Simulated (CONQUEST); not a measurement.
# ZnSiAs2 (P1) in CONQUEST: convergence with scf tolerance

Aim: find how far scf tolerance must go before the results for ZnSiAs2 settle, at PBE. This setting moves, with any that are tied to it; all else stays.

Program: CONQUEST 1.3. These are calculated values, not measurements. Logs are shortened: lines on timing, memory, paths and dates and some standing lists are left out, and cuts for length are marked.

**1. The cell of the first run**

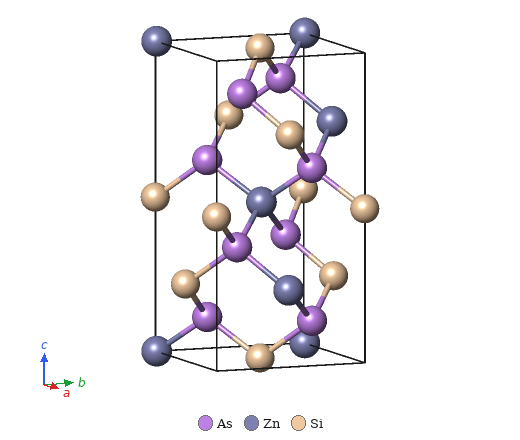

The structure, seen slightly off an axis (arsenic purple, zinc blue, silicon light orange).

The cell is a database's computed one.

The cell isn't the ideal one: atoms moved at random.

**2. With scf tolerance 0.01**

Input file Conquest_input:

```
IO.Title ZnSiAs2
IO.Coordinates coords.dat
IO.FractionalAtomicCoords T
IO.Iprint 2
IO.Iprint_init 1
General.NumberOfSpecies 3
General.PseudopotentialType hamann
AtomMove.TypeOfRun static
AtomMove.FullStress T
Grid.GridCutoff 120
DM.SolutionMethod diagon
Diag.MPMesh T
Diag.GammaCentred T
Diag.MPMeshX 3
Diag.MPMeshY 3
Diag.MPMeshZ 2
Diag.kT 0.00183747
minE.SCTolerance 0.01
SC.MaxIters 100
IO.AtomChargeOutput T
%block ChemicalSpeciesLabel
1 74.920 As
2 65.390 Zn
3 28.090 Si
%endblock
```

Input file coords.dat:

```
   10.5956242341     0.0000000000     0.0000000000
    0.0000000000    10.5956242341     0.0000000000
    0.0000000000     0.0000000000    20.6711095180
16
  0.2597860000   0.2412230000   0.1206320000 1 T T T
  0.7597860000   0.7412230000   0.6206320000 1 T T T
  0.2496565000   0.7405895000   0.8770025000 1 T T T
  0.7496565000   0.2405895000   0.3770025000 1 T T T
  0.2526390000   0.7741550000   0.3712530000 1 T T T
  0.7526390000   0.2741550000   0.8712530000 1 T T T
  0.2404565000   0.2492525000   0.6254765000 1 T T T
  0.7404565000   0.7492525000   0.1254765000 1 T T T
  0.4842340000   0.9912070000   0.7465010000 2 T T T
  0.9842340000   0.4912070000   0.2465010000 2 T T T
  0.0123830000   0.0028350000   0.0006980000 2 T T T
  0.5123830000   0.5028350000   0.5006980000 2 T T T
  0.4971255000   0.9963415000   0.2486995000 3 T T T
  0.9971255000   0.4963415000   0.7486995000 3 T T T
  0.0010815000   0.9979705000   0.4973045000 3 T T T
  0.5010815000   0.4979705000   0.9973045000 3 T T T
```

Potentials or basis: PseudoDojo NC PBE, SZP, grid cutoff 120 Ha.

On the command line:

```sh
$ OMP_NUM_THREADS=1 Conquest
```

Run time: 61 s. Hardware: 1 thread of AMD EPYC 7B13 (Zen 3), shared host; peak memory 2 GiB.

Results:

```
Free energy            : -46299.0246 eV
Band gap on the k mesh : 1.31 eV
Mulliken charges       : As -0.40, -0.41, -0.39; Zn +0.67; Si +0.13, +0.15 e
```

**3. With scf tolerance 0.001**

Conquest_input, as its differences from that of step 2:

```diff
@@ -17,3 +17,3 @@
 Diag.kT 0.00183747
-minE.SCTolerance 0.01
+minE.SCTolerance 0.001
 SC.MaxIters 100
```

coords.dat is that of step 2.

Potentials or basis: PseudoDojo NC PBE, SZP, grid cutoff 120 Ha.

On the command line:

```sh
$ OMP_NUM_THREADS=1 Conquest
```

It took 62 s on 1 thread of AMD EPYC 7B13 (Zen 3), shared host; peak memory 2 GiB.

Results:

| Item | Value |
| --- | --- |
| Free energy | -46299.0246 eV |
| Band gap on the k mesh | 1.31 eV |
| Mulliken charges | As -0.40, -0.41, -0.39; Zn +0.67; Si +0.13, +0.15 e |

**4. With scf tolerance 0.0001**

Conquest_input, as its differences from that of step 3:

```diff
@@ -17,3 +17,3 @@
 Diag.kT 0.00183747
-minE.SCTolerance 0.001
+minE.SCTolerance 0.0001
 SC.MaxIters 100
```

coords.dat is that of step 3.

On the command line:

```sh
$ OMP_NUM_THREADS=1 Conquest
```

Wall time 75 s (1 thread of AMD EPYC 7B13 (Zen 3), shared host); peak memory 2 GiB.

The run converged. Its results:

* Free energy: -46296.9933 eV
* Pressure: 7.5 GPa
* Band gap on the k mesh: 1.27 eV
* Mulliken charges: As -0.21, -0.17, -0.19; Zn +0.34; Si +0.05 e

**5. With scf tolerance 1e-05**

Conquest_input, as its differences from that of step 4:

```diff
@@ -17,3 +17,3 @@
 Diag.kT 0.00183747
-minE.SCTolerance 0.0001
+minE.SCTolerance 1e-05
 SC.MaxIters 100
```

coords.dat is that of step 4.

On the command line:

```sh
$ OMP_NUM_THREADS=1 Conquest
```

Wall time 81 s (1 thread of AMD EPYC 7B13 (Zen 3), shared host); peak memory 2 GiB.

It converged, with:

- Free energy: -46296.9873 eV
- Pressure: 7.3 GPa
- Largest force: 2.096 eV/Å
- Band gap on the k mesh: 1.27 eV
- Mulliken charges: As -0.20, -0.17, -0.18; Zn +0.35; Si +0.02, +0.03 e

**6. With scf tolerance 1e-06**

Conquest_input, as its differences from that of step 5:

```diff
@@ -17,3 +17,3 @@
 Diag.kT 0.00183747
-minE.SCTolerance 1e-05
+minE.SCTolerance 1e-06
 SC.MaxIters 100
```

coords.dat is that of step 5.

Potentials or basis: PseudoDojo NC PBE, SZP, grid cutoff 120 Ha.

On the command line:

```sh
$ OMP_NUM_THREADS=1 Conquest
```

Wall time 89 s (1 thread of AMD EPYC 7B13 (Zen 3), shared host); peak memory 2 GiB.

Results (log left out):

- Free energy: -46296.9872 eV
- Pressure: 7.2 GPa
- Largest force: 2.067 eV/Å
- Band gap on the k mesh: 1.26 eV
- Mulliken charges: As -0.20, -0.17, -0.18; Zn +0.35; Si +0.02, +0.03 e

**7. With scf tolerance 1e-07**

Conquest_input, as its differences from that of step 6:

```diff
@@ -17,3 +17,3 @@
 Diag.kT 0.00183747
-minE.SCTolerance 1e-06
+minE.SCTolerance 1e-07
 SC.MaxIters 100
```

coords.dat is that of step 6.

On the command line:

```sh
$ OMP_NUM_THREADS=1 Conquest
```

It took 1.7 min on 1 thread of AMD EPYC 7B13 (Zen 3), shared host; peak memory 2 GiB.

Results (log left out):

```yaml
Free_energy: -46296.9872 eV
Pressure: 7.2 GPa
Largest_force: 2.067 eV/Å
Band_gap_on_the_k_mesh: 1.26 eV
Mulliken_charges: As -0.20, -0.17, -0.18; Zn +0.35; Si +0.02, +0.03 e
```

**8. With scf tolerance 1e-08**

Conquest_input, as its differences from that of step 7:

```diff
@@ -17,3 +17,3 @@
 Diag.kT 0.00183747
-minE.SCTolerance 1e-07
+minE.SCTolerance 1e-08
 SC.MaxIters 100
```

coords.dat is that of step 7.

On the command line:

```sh
$ OMP_NUM_THREADS=1 Conquest
```

Run time: 1.8 min. Hardware: 1 thread of AMD EPYC 7B13 (Zen 3), shared host; peak memory 2 GiB.

Results (log left out):

* Free energy: -46296.9872 eV
* Pressure: 7.2 GPa
* Largest force: 2.066 eV/Å
* Band gap on the k mesh: 1.26 eV
* Mulliken charges: As -0.20, -0.17, -0.18; Zn +0.35; Si +0.02, +0.03 e

**9. With scf tolerance 1e-09**

Conquest_input, as its differences from that of step 8:

```diff
@@ -17,3 +17,3 @@
 Diag.kT 0.00183747
-minE.SCTolerance 1e-08
+minE.SCTolerance 1e-09
 SC.MaxIters 100
```

coords.dat is that of step 8.

Potentials or basis: PseudoDojo NC PBE, SZP, grid cutoff 120 Ha.

On the command line:

```sh
$ OMP_NUM_THREADS=1 Conquest
```

Log:

```text
Simulation cell dimensions:    10.5956 a0 x    10.5956 a0 x    20.6711 a0

      Atomic coordinates (a0)
         Atom         X         Y         Z  Species
            1    2.7526    2.5559    2.4936        1
            2    8.0504    7.8537   12.8292        1
            3    2.6453    7.8470   18.1286        1
            4    7.9431    2.5492    7.7931        1
            5    2.6769    8.2027    7.6742        1
            6    7.9747    2.9048   18.0098        1
[... 8 lines left out ...]
           15    0.0115   10.5741   10.2798        3
           16    5.3093    5.2763   20.6154        3

         Monkhorst-Pack mesh:   3 x   3 x   2 gamma-centred
        This calculation includes non-local pseudopotentials,
         with a maximum core radius of      7.12043063

    Job title: ZnSiAs2
    Job to be run: static calculation

[... 5 lines left out ...]
      Using Fermi-Dirac smearing

    Integration grid size:     60 x   60 x  108

    Integration grid spacing:  0.177 a0 x 0.177 a0 x 0.191 a0

    Number of species:  3
    --------------------------------------------------------
    |   #  mass (au)  Charge (e)  SF Rad (a0)  NSF  Label  |
    --------------------------------------------------------
    |   1     74.920      15.000        7.273   14  As     |
    |   2     65.390      20.000        6.508   13  Zn     |
    |   3     28.090       4.000        7.465    9  Si     |
    --------------------------------------------------------
          SCF tolerance:                 0.00000000
          SCF iterations:               100

    The functional used will be GGA PBE96

           radial cut-off to be used is taken to be max PAO cut-off radius for this species:    6.962356

           greatest ang. mom. for making density from PAOs:  2

           radial cut-off to be used is taken to be max PAO cut-off radius for this species:    6.252882

           greatest ang. mom. for making density from PAOs:  2

           radial cut-off to be used is taken to be max PAO cut-off radius for this species:    7.120431

           greatest ang. mom. for making density from PAOs:  2
    Minimum blocs/proc is     6075. Maximum blocs/proc is     6075
    set_atom_dens: In set_atomic_density, electrons :     216.000000000000
 matrix_size & matrix_size_padH =          200         200

    Screened ion int: energy:   -1383.921466932886 Ha

    new_SC_potl: Starting.  Tolerance:  0.10000E-08

    PulayMixSC: Starting Pulay mixing, A_up =  0.500 A_dn =  0.500
    PulayMixSC: Spin non-polarised calculation.
          Harris-Foulkes Energy            :     -1701.457772684218526 Ha
          (TS=0 as O(N) or entropic contribution is negligible)
          DFT Total Energy                 :     -1701.319943223620612 Ha
          Total number of electrons        :       215.999999999995850
    PulayMixSC: Pulay iteration     1 residual:              0.86806E-03
          Harris-Foulkes Energy            :     -1701.387229671169962 Ha
          (TS=0 as O(N) or entropic contribution is negligible)
          DFT Total Energy                 :     -1701.380245714101875 Ha
          Total number of electrons        :       216.000090432585012
    PulayMixSC: Pulay iteration     2 residual:              0.33432E-03
          Harris-Foulkes Energy            :     -1701.383544134999966 Ha
          (TS=0 as O(N) or entropic contribution is negligible)
          DFT Total Energy                 :     -1701.381963329851942 Ha
          Total number of electrons        :       216.000145280455229
    PulayMixSC: Pulay iteration     3 residual:              0.12590E-03
          Harris-Foulkes Energy            :     -1701.383121829981519 Ha
          (TS=0 as O(N) or entropic contribution is negligible)
          DFT Total Energy                 :     -1701.382496918900870 Ha
          Total number of electrons        :       216.000172851959690
    PulayMixSC: Pulay iteration     4 residual:              0.37648E-04
          Harris-Foulkes Energy            :     -1701.382903171159569 Ha
          (TS=0 as O(N) or entropic contribution is negligible)
          DFT Total Energy                 :     -1701.382896538153318 Ha
          Total number of electrons        :       216.000177462529734
    PulayMixSC: Pulay iteration     5 residual:              0.83839E-05
          Harris-Foulkes Energy            :     -1701.382898784649342 Ha
          (TS=0 as O(N) or entropic contribution is negligible)
          DFT Total Energy                 :     -1701.382897968386260 Ha
          Total number of electrons        :       216.000178054852000
    PulayMixSC: Pulay iteration     6 residual:              0.15237E-05
          Harris-Foulkes Energy            :     -1701.382898546111164 Ha
          (TS=0 as O(N) or entropic contribution is negligible)
          DFT Total Energy                 :     -1701.382898290960611 Ha
          Total number of electrons        :       216.000178086209900
    PulayMixSC: Pulay iteration     7 residual:              0.64031E-06
          Harris-Foulkes Energy            :     -1701.382898465840753 Ha
          (TS=0 as O(N) or entropic contribution is negligible)
          DFT Total Energy                 :     -1701.382898445836418 Ha
          Total number of electrons        :       216.000178092856061
    PulayMixSC: Pulay iteration     8 residual:              0.22179E-06
          Harris-Foulkes Energy            :     -1701.382898458418140 Ha
          (TS=0 as O(N) or entropic contribution is negligible)
          DFT Total Energy                 :     -1701.382898457662805 Ha
          Total number of electrons        :       216.000178096968511
    PulayMixSC: Pulay iteration     9 residual:              0.41630E-07
          Harris-Foulkes Energy            :     -1701.382898458132104 Ha
          (TS=0 as O(N) or entropic contribution is negligible)
          DFT Total Energy                 :     -1701.382898457995225 Ha
          Total number of electrons        :       216.000178100151118
    PulayMixSC: Pulay iteration    10 residual:              0.16939E-07
          Harris-Foulkes Energy            :     -1701.382898458074806 Ha
          (TS=0 as O(N) or entropic contribution is negligible)
          DFT Total Energy                 :     -1701.382898458018644 Ha
          Total number of electrons        :       216.000178101993129
    PulayMixSC: Pulay iteration    11 residual:              0.70614E-08
          Harris-Foulkes Energy            :     -1701.382898458043428 Ha
          (TS=0 as O(N) or entropic contribution is negligible)
          DFT Total Energy                 :     -1701.382898458027967 Ha
          Total number of electrons        :       216.000178103177291
    PulayMixSC: Pulay iteration    12 residual:              0.21713E-08
          Harris-Foulkes Energy            :     -1701.382898458032514 Ha
          (TS=0 as O(N) or entropic contribution is negligible)
          DFT Total Energy                 :     -1701.382898458025466 Ha
          Total number of electrons        :       216.000178103487372
    PulayMixSC: Pulay iteration    13 residual:              0.60947E-09
    PulayMixSC: Reached SCF tolerance of  0.60947E-09 after     13 iterations
      | Number of electrons      =       216.000178
      |* band energy as 2Tr[K.H] =      -275.789718411079775 Ha
      |  screened ion-ion energy =     -1383.921466932886233 Ha
      |  Ha correction           =         8.428361934808327 Ha
      |  XC correction           =       -50.100075051091686 Ha
      |* Harris-Foulkes energy   =     -1701.382898458032514 Ha
      |* DFT total energy        =     -1701.382898458025466 Ha
      |  estimated accuracy      =        -0.000000000007049 Ha

    force: Forces on atoms (Ha/a0)
    force:  Atom   X              Y              Z
    force:     1   0.0016759885   0.0180761354   0.0114757327
    force:     2   0.0016759885   0.0180761354   0.0114757327
    force:     3  -0.0065539562  -0.0013603945  -0.0073194975
    force:     4  -0.0065539562  -0.0013603945  -0.0073194975
    force:     5  -0.0095686920  -0.0385303252   0.0061810925
    force:     6  -0.0095686920  -0.0385303252   0.0061810926
[... 8 lines left out ...]
    force:    15  -0.0011762428   0.0044140425   0.0086936648
    force:    16  -0.0011762428   0.0044140425   0.0086936648

    force: Maximum force :        0.03853033(Ha/a0) on atom         5 in y direction
    force: Force Residual:        0.02166863 Ha/a0
    force: Total stress:         -7.20506188     0.01795276     0.96977192 GPa
                             0.01795276    -7.52711893     0.44459005
                             0.96977192     0.44459005    -6.80500893
    force: Average pressure:      7.17906325 GPa

    force: Finished force
    get_E_and_F: Change in energy during last step of electronic optimisation:  0.10914E-10

    BIBLIOGRAPHY: Please consider citing the following references in the conquest.bib file

    CONQUEST:         Bowler2002pt, Miyazaki2004, Nakata2020
    Basis:            Bowler2019
    DM:               Bowler:2006xr
    Pseudopotentials: Hamann2013, Bowler2019
    XC functional:    Perdew1996
```

It took 2 min on 1 thread of AMD EPYC 7B13 (Zen 3), shared host; peak memory 2 GiB.

Results:

* Free energy: -46296.9872 eV
* Pressure: 7.2 GPa
* Largest force: 2.066 eV/Å
* Band gap on the k mesh: 1.26 eV
* Mulliken charges: As -0.20, -0.17, -0.18; Zn +0.35; Si +0.02, +0.03 e

**10. Result**

```csv
scf tolerance,"energy less the tightest run, at zero smearing (meV/atom)",gap on the mesh (eV),SCF cycles,CPU time (s),peak memory (GiB)
0.01,-127.34,1.310,1,61,2
0.001,-127.34,1.310,1,62,2
0.0001,-0.38,1.273,4,75,2
1e-05,-0.01,1.266,5,81,2
1e-06,0.00,1.264,7,89,2
1e-07,0.00,1.264,9,100,2
1e-08,0.00,1.264,11,110,2
1e-09,0.00,1.264,13,120,2
```

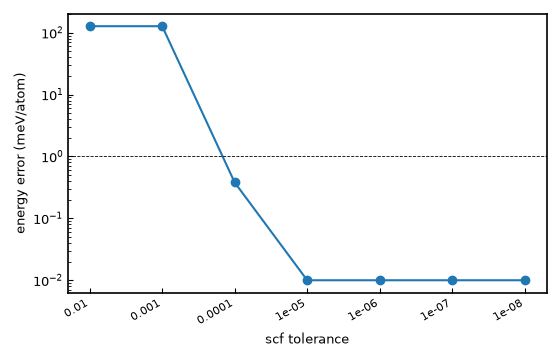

Size of the energy error against the tightest run, which is left out; errors under 0.01 meV/atom are drawn at 0.01, and the dashed line marks 1 meV/atom.

Against the tightest run, the energy stays within 1 meV/atom from 0.0001 on; the gap on the mesh stays within 0.01 eV from 0.0001 on. The tightest run that finished is the yardstick and may itself not be fully converged.

Caveats: the atomic basis is small; an odd mesh through Γ misses points on the zone boundary, where band edges often lie; the basis of atomic orbitals isn't converged, which shifts pressures, moduli and gaps.
